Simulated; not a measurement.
# Fe2O3 (R-3c): electronic structure

Aim: bands, density of states, charges and moments of Fe2O3 (R-3c) at its relaxed cell.

Computed with an electronic-structure code (DFT PBE+U (U_eff = 4 eV on Fe 3d), scalar-relativistic, plane waves, PAW, unless a step's input says otherwise).

**Measured values to compare with.**

“Quantitative measurement of cooperative binding in partially dissociated water dimers at the hematite R-cut surface”, 2024, arxiv:2406.18264 quotes, for a bulk crystal of Fe2O3: lattice constant a 5.038 Å.

From “The Relationship between the Structural Characteristics of α-Fe2O3 Catalysts and Their Lattice Oxygen Reactivity Regarding Hydrogen”, 2023, pmc:10304495, for a powder of Fe2O3: lattice constant c 13.7438 ± 0.0001 Å.

The runs below are set against these values where they give the same quantity.

## Step 1: The starting structure

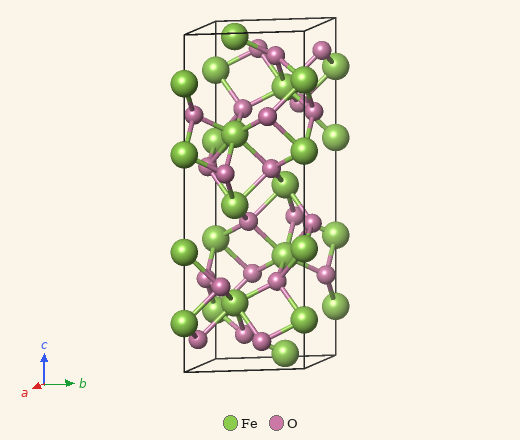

Start, viewed slightly off an axis; iron green, oxygen pink. The cell drawn here is the conventional one.

Coordinates:

```xyz
10
Lattice="2.5520 1.4734 4.6475 -2.5520 1.4734 4.6475 0.0000 -2.9468 4.6475" Properties=species:S:1:pos:R:3 pbc="T T T"
Fe    0.0000    0.0000    4.9541
Fe    0.0000    0.0000    2.0171
Fe    0.0000    0.0000    8.9883
Fe    0.0000    0.0000   11.9253
O    -0.9924    1.4734    8.1330
O    -0.7798   -1.5962    8.1330
O     1.7722    0.1227    8.1330
O     0.9924   -1.4734    5.8093
O     0.7798    1.5962    5.8093
O    -1.7722   -0.1227    5.8093
```

The moments start at Fe 4.19, -4.19 μB.

## Step 2: Bands and density of states at the final cell

input.yaml reads:

```yaml
crystal:
  lattice:
    - [2.5520435566, 1.4734230344, 4.647454659]
    - [-2.5520435566, 1.4734230344, 4.647454659]
    - [0.0, -2.9468460688, 4.647454659]
  atoms:
    - { symbol: Fe, position: [0.3553279752, 0.3553279752, 0.3553279752], spin: 4.19 }
    - { symbol: Fe, position: [0.1446720258, 0.1446720258, 0.1446720258], spin: -4.19 }
    - { symbol: Fe, position: [0.6446720248, 0.6446720248, 0.6446720248], spin: 4.19 }
    - { symbol: Fe, position: [0.8553279742, 0.8553279742, 0.8553279742], spin: -4.19 }
    - { symbol: O, position: [0.5555685403, 0.9444314585, 0.2500000012] }
    - { symbol: O, position: [0.2500000012, 0.5555685403, 0.9444314585] }
    - { symbol: O, position: [0.9444314585, 0.2500000012, 0.5555685403] }
    - { symbol: O, position: [0.4444314597, 0.0555685415, 0.7499999988] }
    - { symbol: O, position: [0.7499999988, 0.4444314597, 0.0555685415] }
    - { symbol: O, position: [0.0555685415, 0.7499999988, 0.4444314597] }
basis:
  ecutwfc: 420
  ecutrho_ratio: 4
kpoints:
  mp_grid: { grid: [4, 4, 4] }
  band_path:
    path:
      - [[0.0, 0.0, 0.0], [0.5, 0.5, 0.5], [0.7663243, 0.2336757, 0.5]]
      - [[0.5, -0.2336757, 0.2336757], [0.5, 0.0, 0.0], [0.0, 0.0, 0.0], [0.36683785, -0.36683785, 0.0]]
      - [[0.63316215, 0.0, 0.36683785], [0.5, 0.0, 0.5], [0.0, 0.0, 0.0]]
    npoints: 10
hamiltonian:
  xc: pbe
  hubbard: { sites: [{ species: Fe, l: d, u_eff: 4.0 }] }
scf:
  occupations: { method: gaussian, width: 0.05 }
  lower_state_search: "off"
  n_extra_bands: 42
output:
  forces: true
  stress: true
  eigenvalues: true
  populations: true
  hubbard: { sites: [{ species: Fe, l: d }] }
  dos: { projected: true, de: 0.02, nscf_kmesh: { grid: [6, 6, 6] } }
  bader: false
magnetization:
  spin_polarized: true
checkpoint:
  read: start.run
  write: ck
  compress: false
  write_wavefunctions: false
  write_every: 100000
```

start.run is the folder with the converged state of an earlier run on this cell.

The run is started by

```sh
> dft run input.yaml --threads 4 --pin off --max-ram 10240MiB --backend cpu --events-out ev --progress --plain --runs-dir out
```

The program printed:

```text
Warning: checkpoint.read: spin seed differs: saved a6c75074ec63…, current 9445ed4fcc4e…; the loaded state replaces the seed-built initial guess (but the starting_ns of a DFT+U solve that opens without the state's occupation matrices), so the run may converge into the producing seed's basin, or, where the symmetry group that follows from this deck's starting moments and starting_ns does not hold the saved magnetisation, lose that magnetisation at its first build. Where atoms have moved since the state was saved, this difference can also decide whether moments are moved with them. A self-consistent run of this deck without the state starts from its starting moments and, under a DFT+U term, its starting_ns
Warning: RAYON_NUM_THREADS=4 ignored (pool sized by the plan → 4); use --threads N
Fe: projections on atomic orbitals take those of the free atom [Ne] 3s2 3p6 3d6 4s2, of charge +0.00 (hamiltonian.pseudopotentials.projection_atoms); the dataset's partial waves leave at most 1.1e-6 of an orbital's norm unspanned inside its sphere
O: projections on atomic orbitals take those of the free atom [He] 2s2 2p4, of charge +0.00 (hamiltonian.pseudopotentials.projection_atoms); the dataset's partial waves leave at most 1.9e-8 of an orbital's norm unspanned inside its sphere
scf.n_extra_bands = 42 over 50 filled bands (N_el = 100.0): the run solves 92 bands
Engine: dft, x86_64-unknown-linux-gnu
Pseudopotentials: kind: paw
Pseudopotential: Fe, paw, valence charge 16, recommended cutoff 420 eV (normal), Fe.paw
Pseudopotential: O, paw, valence charge 6, recommended cutoff 420 eV (normal), O.paw
Functional definition: PBE
  parameter kappa = 0.804
  parameter beta = 0.06672455060314922
  exchange = pbe_x(kappa = kappa, mu = beta*pi^2/3)
  correlation = pbe_c(beta = beta)
Crystal: 10 atoms, lattice volume = 104.853 Å³
Basis set: ecut = 420 eV, 2085 PW (Γ), exchange–correlation on 80×80×80 points (8 copies of the dense FFT grid, shifted against one another)
Bands: 92, of which v1, the nominal top of the filled ones, is band 50 counted from 1 (49 counted from 0)
Symmetry: 6 space group operations
Space group: R-3 (ITA 148), of the structure as read, at distance tolerance 4.7e-5 Å
Magnetic group: BNS 167.107 (UNI 1337), of the structure as read, at distance tolerance 4.7e-5 Å
k-points: 14 of 64
Non-local potential: Fe, projectors of the file, l = 0: 3, l = 1: 2, l = 2: 3, l = 3: 1
Non-local potential: O, projectors of the file, l = 0: 2, l = 1: 2, l = 2: 1
PAW form: soft (Blöchl's): semilocal exchange-correlation on the pseudo side does not see the compensation charge
PAW one-centre angular grid: Fe, 590 points (default); XC on 64 Gauss nodes
PAW one-centre angular grid: O, 110 points (default); XC on 64 Gauss nodes
Initial density: read from a saved state, or passed on in memory by an earlier SCF of this step, an earlier step, the calling program or the single point that the run made first
Stability of the state it starts from, as read at its close in the collinear treatment: not read negative (Ritz values of 1 − χ₀K, real part plus size of imaginary part, from 0.90 to 1.1, by its mixing steps under the symmetry group of the SCF that read it); its run was given moments
Starting moments: Σ|m| = 16.76 μB on 4 of 10 sites; this step starts from the density that it was given
Initial wavefunctions: pseudopotential atomic-orbital guess
Functional: x = pbe(κ = 0.804, μ = 0.2195149727645171), c = pbe(β = 0.06672455060314922)
iter 1 solved again at ethr=3.47e-8 eV; its pass at ethr=3.10e-3 eV (dr2=3.47e-5 eV) is discarded
SCF iter   1: F=—  HF=-21317.592611 eV  |F-HF|=—  |Δ(HF+E_count)|=         —  Δρ=1.84e-7 (↑1.80e-7 ↓1.84e-7)  dr2=5.03e-11  dr2_m=4.75e-12  M=0.000 μB ∫|m|=17.128 μB  β_m=0.30  ethr=3.47e-8  ⟨swp⟩=7.0  Hψ=18840  notcnv=0  defer=2
eigensolver tolerance schedule: the retry pair's looser diagonalisation over-reported the residual by 690314.65 of it (diagonalisation noise at an unbounded share of the residual, at the tolerance the schedule requests for it); recorded, not acted on — ethr = c·dr2/N_el stays at c = 1.0e-1
preconditioner: auto → Resta (q_TF=auto, 2.707 Å⁻¹)  ε∞=3.3  [insulator: Δε(μ)=2.115 eV  Ē_g=19.726 eV  σ=0.050 eV  W_gap=1.00  n_scr=34 (ndim 8)  ℏωp=29.9 eV  f_vac=0.030  D(μ)=0.00/eV (n_scr^D=0)  ε∞_Penn≈3.3]
spin=Collinear: Resta preconditioning applied to the charge; magnetization (m = ρ↑ − ρ↓) channel mixes plain (no charge-response kernel on spin).
SCF iter   2: F=-21317.592613 eV  HF=-21317.592613 eV  |F-HF|=1.09e-11  |Δ(HF+E_count)|=   2.09e-6  Δρ=9.03e-8 (↑8.74e-8 ↓9.03e-8)  dr2=8.73e-12  dr2_m=1.47e-12  M=0.000 μB ∫|m|=17.128 μB  ethr=1.00e-12  ⟨swp⟩=8.8  Hψ=9921  notcnv=0
SCF 1 converged in 2 iterations: F = -21317.592613 eV  dr2 = 8.73e-12
NSCF: frozen V_eff on 73 k-points
NSCF: frozen V_eff on 40 k-points
SCF converged after 2 iterations
Magnetization: 0.0000 μB (50.0000 up, 50.0000 down)
Absolute magnetization: 17.1441 μB (∫|ρ↑−ρ↓|, with the PAW one-centre terms)
Spin contamination: 9.3538 ħ² per cell (⟨S²⟩ above its minimum at these occupations)
Per-site moments (μB) at R_I (Å): [(3.811133736355491, 0.813284459037769), (-3.8111337130735152, 0.8132844648027764), (3.8111337363554907, 0.8132844590377687), (-3.8111337130735152, 0.8132844648027767), (-1.0282920801769109e-8, 0.8132844590377688), (-1.0282920430023501e-8, 0.8132844590377688), (-1.0282920474642206e-8, 0.8132844590377687), (-1.0282921103480127e-8, 0.813284459037769), (-1.0282920754627702e-8, 0.813284459037769), (-1.0282920719749453e-8, 0.813284459037769)]
Free energy (F): -21317.592613 eV
Harris-Foulkes:  -21317.592613 eV  (|F-HF|=1.09e-11)
Internal energy: -21317.592613 eV  (E = F + TS)
E sigma→0 (E₀):  -21317.592613 eV
Fermi energy:    11.078955 eV
--- Per-component energies (eV) ---
  E_band       = -1429.110740
  E_kinetic    = 2383.827123
  E_local      = -12295.851634  (includes V_loc(G=0)·N_el)
  E_nonlocal   = 1187.920101
  E_hartree    = 4940.351195
  E_xc         = -899.014785
  E_vxc        = -1151.637582  (∫ρ·V_xc dr)
  E_hubbard    = 5.827188  (on-site DFT+U / exact-exchange correction)
  E_vhub       = -35.137295  (the Hubbard potential's part of the band-sum identity)
  E_paw        = -6412.085479  (= ΣΔE_a)
  E_vpaw       = -1398.952130  (= ΣTr[D̂ρ^β])
  E_aug_tail   = 0.018210  (compensation charges beyond the density's cutoff)
  E_ewald      = -10228.584532
  E_smearing   = -0.000000  (= −TS)
  E_closure    = -0.000000  (closes the sum)
  Σ components = -21317.592613   (vs F -21317.592613, Δ=0.00e0)
--- Forces (eV/Å), atoms counted from 1 ---
  atom   1  Fe    -0.00000000     0.00000000    -0.00001450
  atom   2  Fe    -0.00000000    -0.00000000     0.00001453
  atom   3  Fe     0.00000000    -0.00000000     0.00001450
  atom   4  Fe     0.00000000     0.00000000    -0.00001453
  atom   5  O      0.00017259    -0.00000000    -0.00000009
  atom   6  O     -0.00008630     0.00014947    -0.00000009
  atom   7  O     -0.00008630    -0.00014947    -0.00000009
  atom   8  O     -0.00017259     0.00000000     0.00000009
  atom   9  O      0.00008630    -0.00014947     0.00000009
  atom  10  O      0.00008630     0.00014947     0.00000009
  max |Σ_I F_I| component: 5.19e-18 eV/Å
--- Stress (GPa, compression-positive) ---
       -0.005807       0.000000      -0.000000
       -0.000000      -0.005807       0.000000
       -0.000000       0.000000      -0.004148
  P = ⅓ Tr σ = -0.0053 GPa (-0.053 kbar)
--- Band table (eV; the first three rows and the last of 28) ---
  k-point 0 ↑: bands = ["-80.7418", "-80.7389", "-75.8605", "-75.8568", "-46.7378", "-46.7352", "-46.6955", "-46.6955", "-46.6767", "-46.6767", "-41.9534", "-41.9493", "-41.9433", "-41.9433", "-41.9186", "-41.9186", "-8.3672", "-6.9014", "-6.8720", "-6.8720", "-6.8178", "-6.8178", "2.8943", "3.3202", "3.3202", "3.3317", "3.3317", "3.6825", "3.6825", "3.7854", "4.0406", "4.0406", "5.0086", "5.5870", "5.9522", "5.9522", "6.5205", "6.9309", "6.9309", "7.3185", "7.4292", "7.8209", "7.8209", "8.3611", "8.3611", "9.2638", "9.6506", "9.6506", "9.6860", "9.6860", "12.3437", "12.5107", "12.5107", "12.6610", "12.6789", "12.6789", "13.2040", "13.2040", "13.4524", "13.4524", "14.7774", "18.7156", "20.9936", "21.1709", "21.9868", "21.9868", "22.0296", "22.5823", "22.5823", "23.0904", "23.3375", "23.3396", "23.3396", "24.5368", "24.5368", "26.5417", "27.9751", "27.9751", "28.4618", "30.6941", "31.3806", "31.7942", "31.7942", "32.3768", "32.5927", "32.5927", "33.3378", "33.3378", "33.6964", "34.3592", "34.4574", "34.4574"]
[... 3 lines left out ...]
Occupation matrices written to <dir>
--- Löwdin populations: 10 sites ---
  site symbol       q [e]    m [muB]
     0     Fe     14.4192     4.0188
     1     Fe     14.4192    -4.0188
     2     Fe     14.4192     4.0188
     3     Fe     14.4192    -4.0188
     4      O      6.9602    -0.0000
     5      O      6.9602    -0.0000
     6      O      6.9602    -0.0000
     7      O      6.9602    -0.0000
     8      O      6.9602    -0.0000
     9      O      6.9602    -0.0000
  spilling = 0.005624 (of n_electrons = 100.000000)
--- Occupation matrices: 4 shells (run DFT+U table (all-electron-ortho-atomic); ε = 7.51e-5) ---
  Fe0 d_3D: site group C3 (3)
  Fe0 d_3D up     Tr n = 4.9627  λ = 0.987 0.987 0.996 0.996 0.996  [2× xz 0.27 E(1.00) | 2× x2-y2 0.27 E(1.00) | z2 1.00 A(1.00)]
  Fe0 d_3D dn     Tr n = 0.8862  λ = 0.105 0.107 0.107 0.283 0.283  [z2 1.00 A(1.00) | 2× x2-y2 0.31 E(1.00) | 2× xz 0.31 E(1.00)]
  Fe1 d_3D: site group C3 (3)
  Fe1 d_3D up     Tr n = 0.8862  λ = 0.105 0.107 0.107 0.283 0.283  [z2 1.00 A(1.00) | 2× x2-y2 0.31 E(1.00) | 2× xz 0.31 E(1.00)]
  Fe1 d_3D dn     Tr n = 4.9627  λ = 0.987 0.987 0.996 0.996 0.996  [2× xz 0.27 E(1.00) | 2× x2-y2 0.27 E(1.00) | z2 1.00 A(1.00)]
  Fe2 d_3D: site group C3 (3)
  Fe2 d_3D up     Tr n = 4.9627  λ = 0.987 0.987 0.996 0.996 0.996  [2× xz 0.27 E(1.00) | 2× x2-y2 0.27 E(1.00) | z2 1.00 A(1.00)]
  Fe2 d_3D dn     Tr n = 0.8862  λ = 0.105 0.107 0.107 0.283 0.283  [z2 1.00 A(1.00) | 2× x2-y2 0.31 E(1.00) | 2× xz 0.31 E(1.00)]
  Fe3 d_3D: site group C3 (3)
  Fe3 d_3D up     Tr n = 0.8862  λ = 0.105 0.107 0.107 0.283 0.283  [z2 1.00 A(1.00) | 2× x2-y2 0.31 E(1.00) | 2× xz 0.31 E(1.00)]
  Fe3 d_3D dn     Tr n = 4.9627  λ = 0.987 0.987 0.996 0.996 0.996  [2× xz 0.27 E(1.00) | 2× x2-y2 0.27 E(1.00) | z2 1.00 A(1.00)]
  Tr n, λ and their labels are of the run-group-symmetrised matrices; stabiliser: 12 of 24 elements of G0×{1,Θ} (closed), max defect 3.1e-8 at τ = 1.6e-5
```

Wall time 12 s (4 threads of Intel Xeon 6975P-C (Granite Rapids), shared host); peak memory 1.3 GiB.

This gives: volume 10.485 Å³/atom, pressure -0.01 GPa, mesh gap 2.11 eV, moments in the atoms' spheres Fe 3.81, -3.81 μB.

From the band file, the three levels under and over the Fermi level at the path's corners (eV, zero at the valence-band top):

```tsv
point	filled	empty
Γ ↑	-0.37 -0.33 -0.33	2.32 2.49 2.49
T ↑	-0.65 -0.20 -0.20	2.37 2.37 2.43
H2 ↑	-0.72 -0.61 -0.13	2.18 2.25 2.36
H0 ↑	-0.72 -0.61 -0.13	2.18 2.25 2.36
L ↑	-0.75 -0.31 -0.14	2.16 2.21 2.47
S0 ↑	-0.80 -0.44 -0.08	2.15 2.25 2.31
S2 ↑	-0.80 -0.44 -0.08	2.15 2.25 2.31
F ↑	-0.88 -0.47 -0.28	2.12 2.33 2.49
Γ ↓	-0.37 -0.33 -0.33	2.32 2.49 2.49
T ↓	-0.65 -0.20 -0.20	2.37 2.37 2.43
H2 ↓	-0.72 -0.61 -0.13	2.18 2.25 2.36
H0 ↓	-0.72 -0.61 -0.13	2.18 2.25 2.36
L ↓	-0.75 -0.31 -0.14	2.16 2.21 2.47
S0 ↓	-0.80 -0.44 -0.08	2.15 2.25 2.31
S2 ↓	-0.80 -0.44 -0.08	2.15 2.25 2.31
F ↓	-0.88 -0.47 -0.28	2.12 2.33 2.49
```

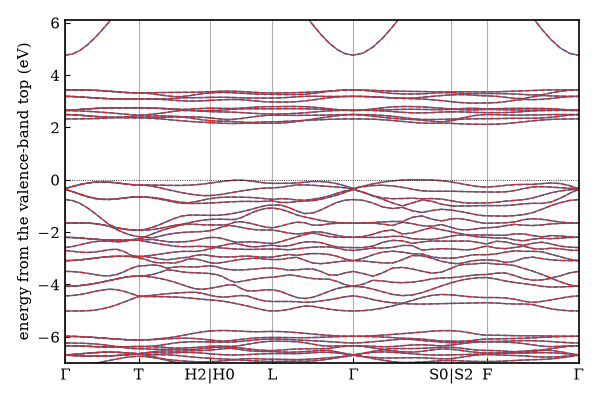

Bands along the path; spin up solid blue, spin down dashed red. Levels are joined in order of energy over 10 intervals a leg, so crossings can look like kinks. Deeper bands lie below the window.

States per cell in windows of 1 eV (zero at the valence-band top), total and by projection:

```tsv
from	to	up	down	Fe 3d	O 2p
-7	-6	8.18	8.18	13.17	2.78
-6	-5	0.86	0.86	1.55	0.15
-5	-4	2.77	2.77	1.29	3.63
-4	-3	3.25	3.25	1.31	4.79
-3	-2	4.74	4.74	1.88	7.19
-2	-1	3.52	3.52	1.07	5.73
-1	0	3.71	3.71	1.45	5.76
0	1	0.00	0.00	0.00	0.00
1	2	0.00	0.00	0.00	0.00
2	3	6.54	6.54	11.43	1.38
3	4	3.46	3.46	4.66	2.03
4	5	0.00	0.00	0.00	0.00
5	6	0.09	0.09	0.00	0.02
```

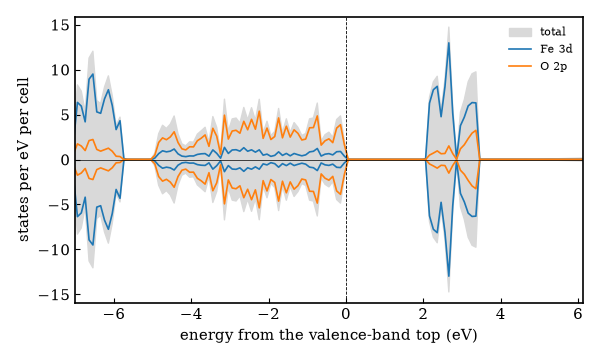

Total and projected density of states, spin up above the axis and spin down below, in bins of 0.1 eV; the range shown is -7 to 6.11526 eV.

The projection uses the shells of the potentials' files: it has no valence p orbitals on Fe, so such weight is missing from the shares.

How the shells are filled (orbitals counted by the eigenvalues of the occupation matrices):

```tsv
shell	channel	electrons	over 0.8	0.2 to 0.8	under 0.2
Fe 3d (atom 1)	up	4.96	5	0	0
Fe 3d (atom 1)	down	0.89	0	2	3
Fe 3d (atom 2)	up	0.89	0	2	3
Fe 3d (atom 2)	down	4.96	5	0	0
```

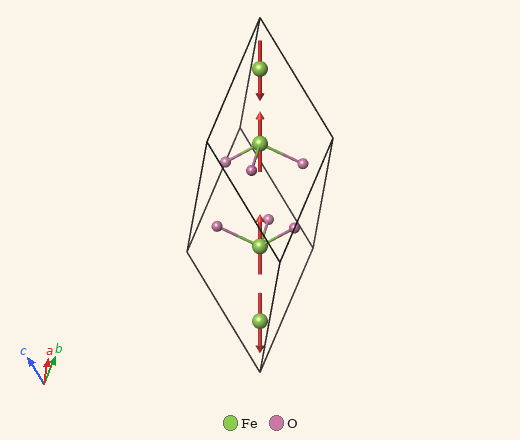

Spin moments on the atoms; the longest arrow is 3.81 μB, and the direction is arbitrary without spin–orbit coupling.

## Step 3: Results

```
               quantity                          value
               pressure                      -0.01 GPa
                    gap  2.12 eV on the path, indirect
spin moments in spheres              Fe 3.81, -3.81 μB
```

**Reading.** Only this one magnetic order is considered here. It has an indirect gap of 2.12 eV on the path (valence top between Γ and S0, conduction bottom at F); the top 0.3 eV of the valence band is led by O 2p (80 % of the projected weight), the lowest 0.3 eV of the conduction band by Fe 3d (90 % of the projected weight). A measured lattice constant a of Fe2O3 is 5.038 Å (quoted in “Quantitative measurement of cooperative binding in partially dissociated water dimers at the hematite R-cut surface”, 2024, arxiv:2406.18264); the calculated 5.104 Å misses it by +1.3 %. 2 values of this kind are on record (5.0351 to 5.038 Å); this one was drawn at random. 1 more, off the median of the measured values, is set aside. The calculation is for 0 K without zero-point motion. Against the measured lattice constant c of Fe2O3, 13.7438 Å (powder; quoted in “The Relationship between the Structural Characteristics of α-Fe2O3 Catalysts and Their Lattice Oxygen Reactivity Regarding Hydrogen”, 2023, pmc:10304495), the calculated 13.942 Å is off by +1.4 %. 3 values of this kind are on record (13.7438 to 13.77 Å); this one was drawn at random among those near their median, those with a stated uncertainty first. With a Hubbard U or exact exchange the result depends on the state in which the open shell ends, and a lower one can't be excluded.
